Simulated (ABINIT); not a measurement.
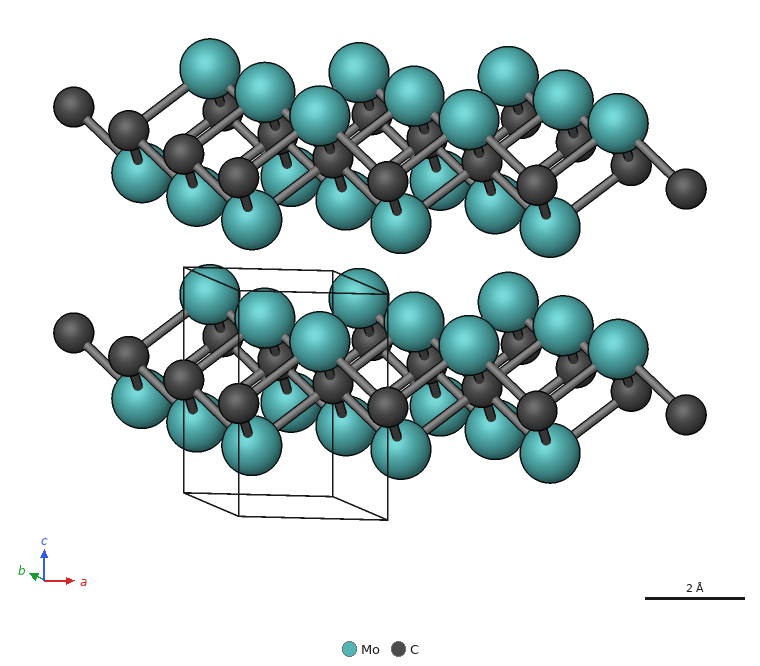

*The structure as given in the input (ball-and-stick view of the cell of the calculation, repeated 3 × 3 × 2, seen slightly off an axis). An atom can appear more than once, as a periodic image.*

## Mo2C: geometry relaxation (part 1 of 3)

The run: geometry relaxation of Mo2C (P-3m1, 3 atoms in the cell). Method and program: Kohn-Sham DFT of a periodic cell, PBEsol, PseudoDojo NC SR PBEsol v0.4.1 standard, no spin polarisation (ABINIT 10.8.3).

The structure derives from a Materials Project entry.

Input
```
# Pseudopotentials
pp_dirpath "./"
pseudos "Mo.upf, C.upf"

# Structure
acell 3*1.0
rprim
     5.7750969593     0.0000000000     0.0000000000
    -2.8875484796     5.0013806760     0.0000000000
     0.0000000000     0.0000000000     8.7663579505
ntypat 2
znucl 42 6
natom 3
typat 1 1 2
chkprim 0
chksymtnons 0
tolsym 1.0e-6
xred
            2/3            1/3   0.7502315700
            1/3            2/3   0.2497684300
            0.0            0.0            1/2

# Plane-wave basis
ecut 1115.666836 eV
ecutsm 0.5

# k points
kptopt 1
ngkpt 8 8 4
nshiftk 1
shiftk 0.0 0.0 0.0

# Exchange and correlation
ixc -116133

# Bands and occupations
nband 20
occopt 3
tsmear 0.05 eV

# SCF cycle
nstep 80
tolvrs 1.0e-12

# Output
iomode 3
prteig 0
prtebands 0
prtwf 0
prtden 0

# Relaxation
ionmov 2
optcell 2
ntime 50
tolmxf 2.0e-5
dilatmx 1.08
```

Launched with:
```bash
mpirun --bind-to none -np 4 abinit run.abi > log 2>&1
```

Output
```
.Version 10.8.3 of ABINIT
 Symmetries : space group P-3 m 1 (#164); Bravais hP (primitive hexag.)
================================================================================
 Values of the parameters that define the memory need of the present run
     intxc =       0    ionmov =       2      iscf =       7    lmnmax =       6
     lnmax =       6     mgfft =      60  mpssoang =       3    mqgrid =    3001
     natom =       3  nloc_mem =       1    nspden =       1   nspinor =       1
    nsppol =       1      nsym =      12    n1xccc =    2501    ntypat =       2
    occopt =       3   xclevel =       2
       mpw =        4030          nfft =       77760          nkpt =          35
================================================================================
================================================================================

--------------------------------------------------------------------------------
------------- Echo of variables that govern the present computation ------------
--------------------------------------------------------------------------------
 -outvars: echo values of preprocessed input variables --------
            acell      1.0000000000E+00  1.0000000000E+00  1.0000000000E+00 Bohr
              amu      9.59400000E+01  1.20110000E+01
          chkprim           0
      chksymtnons           0
          dilatmx      1.08000000E+00
             ecut      4.10000000E+01 Hartree
           ecutsm      5.00000000E-01 Hartree
           ionmov           2
              ixc     -116133
         kptrlatt        8    0    0      0    8    0      0    0    4
          kptrlen      3.50654318E+01
            natom           3
            nband          20
            ngfft          36      36      60
             nkpt          35
            nstep          80
             nsym          12
            ntime          50
           ntypat           2
           occopt           3
          optcell           2
           prtden           0
        prtebands           0
           prteig           0
            prtwf           0
            rprim      5.7750969593E+00  0.0000000000E+00  0.0000000000E+00
                      -2.8875484796E+00  5.0013806760E+00  0.0000000000E+00
                       0.0000000000E+00  0.0000000000E+00  8.7663579505E+00
          spgroup         164
           tolmxf      2.00000000E-05
           tolsym      1.00000000E-06
           tolvrs      1.00000000E-12
           tsmear      1.83746611E-03 Hartree
            typat      1  1  2
           xangst      1.5280248498E+00  8.8220555833E-01  3.4802918784E+00
                       1.7639224430E-11  1.7644111167E+00  1.1586649685E+00
                       0.0000000000E+00  0.0000000000E+00  2.3194784234E+00
            xcart      2.8875484797E+00  1.6671268920E+00  6.5767984884E+00
                       3.3333303245E-11  3.3342537840E+00  2.1895594621E+00
                       0.0000000000E+00  0.0000000000E+00  4.3831789752E+00
             xred      6.6666666667E-01  3.3333333333E-01  7.5023157000E-01
                       3.3333333333E-01  6.6666666667E-01  2.4976843000E-01
                       0.0000000000E+00  0.0000000000E+00  5.0000000000E-01
            znucl       42.00000    6.00000

================================================================================

 chkinp: Checking input parameters for consistency.

================================================================================
== DATASET  1 ==================================================================

--- !DatasetInfo
iteration_state: {dtset: 1, }
dimensions: {natom: 3, nkpt: 35, mband: 20, nsppol: 1, nspinor: 1, nspden: 1, mpw: 4030, }
cutoff_energies: {ecut:  41.0, pawecutdg:  -1.0, }
electrons: {nelect:   3.20000000E+01, charge:   0.00000000E+00, occopt:   3.00000000E+00, tsmear:   1.83746611E-03, }
meta: {optdriver: 0, ionmov: 2, optcell: 2, iscf: 7, paral_kgb: 0, }
...

 Real(R)+Recip(G) space primitive vectors, cartesian coordinates (Bohr,Bohr^-1):
 R(1)=  5.7750970  0.0000000  0.0000000  G(1)=  0.1731573  0.0999724  0.0000000
 R(2)= -2.8875485  5.0013807  0.0000000  G(2)=  0.0000000  0.1999448  0.0000000
 R(3)=  0.0000000  0.0000000  8.7663580  G(3)=  0.0000000  0.0000000  0.1140725
 Unit cell volume ucvol=  2.5320273E+02 bohr^3
 Angles (23,13,12)=  9.00000000E+01  9.00000000E+01  1.20000000E+02 degrees

 getcut: wavevector=  0.0000  0.0000  0.0000  ngfft=  36  36  60
         ecut(hartree)=     47.822   => boxcut(ratio)=   2.00245

--- Pseudopotential description ------------------------------------------------
- pspini: atom type   1  psp file is ./Mo.upf
  42.00000  14.00000  180301                  znucl, zion, pspdat
12 -116133 2 -1 1640                          pspcod,pspxc,lmax,lloc,mmax
     nproj     2     2     2

- pspini: atom type   2  psp file is ./C.upf
   6.00000   4.00000  180301                  znucl, zion, pspdat
12 -116133 1 -1 1248                          pspcod,pspxc,lmax,lloc,mmax
     nproj     2     2     0

   1.15996378E+03                                ecore*ucvol(ha*bohr**3)
--------------------------------------------------------------------------------

================================================================================

=== [ionmov= 2] Broyden-Fletcher-Goldfarb-Shanno method (forces)
================================================================================

--- Iteration: ( 1/50) Internal Cycle: (1/1)
--------------------------------------------------------------------------------

---SELF-CONSISTENT-FIELD CONVERGENCE--------------------------------------------

--- !BeginCycle
iteration_state: {dtset: 1, itime: 1, icycle: 1, }
solver: {iscf: 7, nstep: 80, nline: 4, wfoptalg: 0, }
tolerances: {tolvrs: 1.00E-12, }
...

     iter   Etot(hartree)      deltaE(h)  residm     vres2
 ETOT  1  -146.09323989449    -1.461E+02 1.599E-01 3.011E+03
 ETOT  2  -145.99620455229     9.704E-02 8.983E-02 4.873E+03
 ETOT  3  -146.56944136614    -5.732E-01 9.767E-03 4.713E+00
 ETOT  4  -146.57112747303    -1.686E-03 4.029E-02 4.182E-01
 ETOT  5  -146.57117937268    -5.190E-05 1.761E-03 5.719E-01
 ETOT  6  -146.57125675350    -7.738E-05 2.320E-03 2.937E-03
 ETOT  7  -146.57125742808    -6.746E-07 2.333E-04 5.620E-05
 ETOT  8  -146.57125744015    -1.208E-08 1.498E-04 8.967E-05
 ETOT  9  -146.57125745236    -1.221E-08 1.636E-04 2.916E-07
 ETOT 10  -146.57125745248    -1.160E-10 1.057E-04 4.661E-08
 ETOT 11  -146.57125745249    -1.043E-11 1.191E-04 3.180E-09
 ETOT 12  -146.57125745249    -1.165E-12 9.347E-05 5.834E-10
 ETOT 13  -146.57125745249    -1.080E-12 8.652E-05 1.050E-11
 ETOT 14  -146.57125745249    -7.390E-13 8.802E-05 1.190E-13

 At SCF step   14       vres2   =  1.19E-13 < tolvrs=  1.00E-12 =>converged.

 Cartesian components of stress tensor (hartree/bohr^3)
  sigma(1 1)=  1.61588188E-04  sigma(3 2)=  0.00000000E+00
  sigma(2 2)=  1.61588188E-04  sigma(3 1)=  0.00000000E+00
  sigma(3 3)=  2.16177573E-04  sigma(2 1)= -1.82489238E-13

--- !ResultsGS
iteration_state: {dtset: 1, itime: 1, icycle: 1, }
comment   : Summary of ground state results
lattice_vectors:
- [  5.7750970,   0.0000000,   0.0000000, ]
- [ -2.8875485,   5.0013807,   0.0000000, ]
- [  0.0000000,   0.0000000,   8.7663580, ]
lattice_lengths: [   5.77510,    5.77510,    8.76636, ]
lattice_angles: [ 90.000,  90.000, 120.000, ] # degrees, (23, 13, 12)
lattice_volume:   2.5320273E+02
convergence: {deltae: -7.390E-13, res2:  1.190E-13, residm:  8.802E-05, diffor: null, }
etotal    :  -1.46571257E+02
entropy   :   0.00000000E+00
fermie    :   5.90413197E-01
cartesian_stress_tensor: # hartree/bohr^3
- [  1.61588188E-04,  -1.82489238E-13,   0.00000000E+00, ]
- [ -1.82489238E-13,   1.61588188E-04,   0.00000000E+00, ]
- [  0.00000000E+00,   0.00000000E+00,   2.16177573E-04, ]
pressure_GPa:  -5.2894E+00
xred      :
- [  6.6667E-01,   3.3333E-01,   7.5023E-01, Mo]
- [  3.3333E-01,   6.6667E-01,   2.4977E-01, Mo]
- [  0.0000E+00,   0.0000E+00,   5.0000E-01,  C]
cartesian_forces: # hartree/bohr
- [  7.77085142E-29,   1.88433133E-28,  -4.11096434E-03, ]
- [ -1.08791920E-28,  -2.42271170E-28,   4.11096434E-03, ]
- [  3.10834057E-29,   5.38380379E-29,  -2.89120579E-19, ]
force_length_stats: {min:   2.89120579E-19, max:   4.11096434E-03, mean:   2.74064289E-03, }
...

 Integrated electronic density in atomic spheres:
 ------------------------------------------------
 Atom  Sphere_radius  Integrated_density
    1        2.00000         10.50634022
    2        2.00000         10.50634022
    3        2.00000          4.16824221

---OUTPUT-----------------------------------------------------------------------

 Cartesian coordinates (xcart) [bohr]
  2.88754847966667E+00  1.66712689200000E+00  6.57679848838560E+00
  3.33333032454538E-11  3.33425378400000E+00  2.18955946211440E+00
  0.00000000000000E+00  0.00000000000000E+00  4.38317897525000E+00
 Reduced coordinates (xred)
  6.66666666666667E-01  3.33333333333333E-01  7.50231570000000E-01
  3.33333333333333E-01  6.66666666666667E-01  2.49768430000000E-01
  0.00000000000000E+00  0.00000000000000E+00  5.00000000000000E-01
 Cartesian forces (fcart) [Ha/bohr]; max,rms= 4.11096E-03 1.93793E-03 (free atoms)
  7.77085141637969E-29  1.88433132599273E-28 -4.11096433505842E-03
 -1.08791919829316E-28 -2.42271170484691E-28  4.11096433505843E-03
  3.10834056655188E-29  5.38380378854178E-29 -2.89120579329468E-19
 Gradient of E wrt nuclear positions in reduced coordinates (gred)
 -4.48774203859065E-28 -7.18038726174503E-28  3.60381848828614E-02
  6.28283885402690E-28  8.97548407718129E-28 -3.60381848828614E-02
 -1.79509681543626E-28 -1.79509681543626E-28  2.53453448925805E-18
 Scale of Primitive Cell (acell) [bohr]
  1.00000000000000E+00  1.00000000000000E+00  1.00000000000000E+00
 Real space primitive translations (rprimd) [bohr]
  5.77509695930000E+00  0.00000000000000E+00  0.00000000000000E+00
 -2.88754847960000E+00  5.00138067600000E+00  0.00000000000000E+00
  0.00000000000000E+00  0.00000000000000E+00  8.76635795050000E+00
 Unitary Cell Volume (ucvol) [Bohr^3]=  2.53202734606558E+02
 Angles (23,13,12)= [degrees]
  9.00000000000000E+01  9.00000000000000E+01  1.19999999999928E+02
 Lengths [Bohr]
  5.77509695930000E+00  5.77509695921259E+00  8.76635795050000E+00
 Stress tensor in cartesian coordinates (strten) [Ha/bohr^3]
  1.61588187907818E-04 -1.82489238123370E-13  0.00000000000000E+00
 -1.82489238123370E-13  1.61588188433887E-04  0.00000000000000E+00
  0.00000000000000E+00  0.00000000000000E+00  2.16177572621674E-04
 Total energy (etotal) [Ha]= -1.46571257452493E+02

--- Iteration: ( 2/50) Internal Cycle: (1/1)
--------------------------------------------------------------------------------

---SELF-CONSISTENT-FIELD CONVERGENCE--------------------------------------------

--- !BeginCycle
iteration_state: {dtset: 1, itime: 2, icycle: 1, }
solver: {iscf: 7, nstep: 80, nline: 4, wfoptalg: 0, }
tolerances: {tolvrs: 1.00E-12, }
...

     iter   Etot(hartree)      deltaE(h)  residm     vres2
 ETOT  1  -146.56702809178    -1.466E+02 8.170E+02 4.964E+01
 ETOT  2  -146.57007924475    -3.051E-03 2.481E-01 8.664E+00
 ETOT  3  -146.57129126048    -1.212E-03 2.879E-01 3.375E+00
 ETOT  4  -146.57166088644    -3.696E-04 1.885E-03 2.560E-02
 ETOT  5  -146.57166313532    -2.249E-06 1.412E-04 1.635E-04
 ETOT  6  -146.57166316628    -3.096E-08 3.137E-04 4.323E-05
 ETOT  7  -146.57166316943    -3.150E-09 2.238E-04 4.427E-07
 ETOT  8  -146.57166316951    -8.862E-11 1.304E-04 9.308E-09
 ETOT  9  -146.57166316952    -1.194E-12 1.239E-04 7.609E-10
 ETOT 10  -146.57166316952    -5.684E-14 4.384E-05 7.267E-12
 ETOT 11  -146.57166316952    -9.095E-13 2.717E-05 1.341E-13

 At SCF step   11       vres2   =  1.34E-13 < tolvrs=  1.00E-12 =>converged.

 Cartesian components of stress tensor (hartree/bohr^3)
  sigma(1 1)= -1.00994456E-05  sigma(3 2)=  0.00000000E+00
  sigma(2 2)= -1.00994451E-05  sigma(3 1)=  0.00000000E+00
  sigma(3 3)=  2.92363925E-05  sigma(2 1)= -1.86747874E-13

--- !ResultsGS
iteration_state: {dtset: 1, itime: 2, icycle: 1, }
comment   : Summary of ground state results
lattice_vectors:
- [  5.7471013,   0.0000000,   0.0000000, ]
- [ -2.8735507,   4.9771358,   0.0000000, ]
- [  0.0000000,   0.0000000,   8.7095053, ]
lattice_lengths: [   5.74710,    5.74710,    8.70951, ]
lattice_angles: [ 90.000,  90.000, 120.000, ] # degrees, (23, 13, 12)
lattice_volume:   2.4912759E+02
convergence: {deltae: -9.095E-13, res2:  1.341E-13, residm:  2.717E-05, diffor: null, }
etotal    :  -1.46571663E+02
entropy   :   0.00000000E+00
fermie    :   6.02050727E-01
cartesian_stress_tensor: # hartree/bohr^3
- [ -1.00994456E-05,  -1.86747874E-13,   0.00000000E+00, ]
- [ -1.86747874E-13,  -1.00994451E-05,   0.00000000E+00, ]
- [  0.00000000E+00,   0.00000000E+00,   2.92363925E-05, ]
pressure_GPa:  -8.8631E-02
xred      :
- [  6.6667E-01,   3.3333E-01,   7.4976E-01, Mo]
- [  3.3333E-01,   6.6667E-01,   2.5024E-01, Mo]
- [  1.0765E-29,   1.0765E-29,   5.0000E-01,  C]
cartesian_forces: # hartree/bohr
- [ -3.12348210E-29,   1.08200594E-28,   4.64899649E-04, ]
- [ -3.12348210E-29,  -1.08200594E-28,  -4.64899649E-04, ]
- [  6.24696420E-29,  -6.24523226E-40,  -0.00000000E+00, ]
force_length_stats: {min:   6.24696420E-29, max:   4.64899649E-04, mean:   3.09933099E-04, }
...

 Integrated electronic density in atomic spheres:
 ------------------------------------------------
 Atom  Sphere_radius  Integrated_density
    1        2.00000         10.52268072
    2        2.00000         10.52268072
    3        2.00000          4.21347555

---OUTPUT-----------------------------------------------------------------------
```

Cost: the PBEsol cell relaxation behind this (3 atoms in its input) needed 2.5 min of wall time on 4 MPI ranks of Arm Neoverse V2. The host was shared with other jobs.
